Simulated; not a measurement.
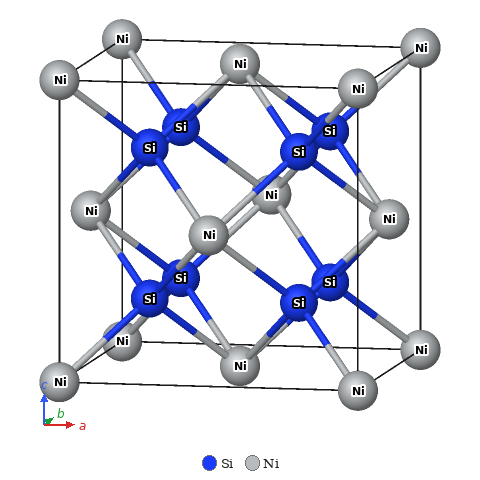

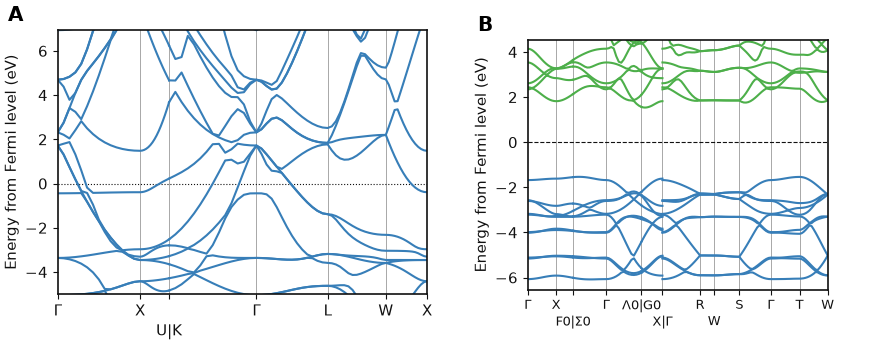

The first picture shows a structure, the second two computed band structures of different materials (energies from the Fermi level, put mid-gap where there is a gap). The structure was calculated with DFT PBE, scalar-relativistic, plane waves, PAW, spin-polarised.

### Which plot belongs to the structure shown?

A. The structure is Si2Ni, space group Fm-3m, 3 atoms in the cell, Si2Ni type, and the calculation gives a metal. The other plot: B is SiS2, space group Ibam, 6 atoms in the cell, SiS2 type (PBE, gap 3.1 eV).

Timing: of two timed runs behind this (inputs of 3 to 6 atoms), the shorter took 11 s of wall time and the longer 48 s, on 4 threads of AMD EPYC 7R43 (Zen 3) or Arm Neoverse V2. The hosts were shared, and the program was a development build.
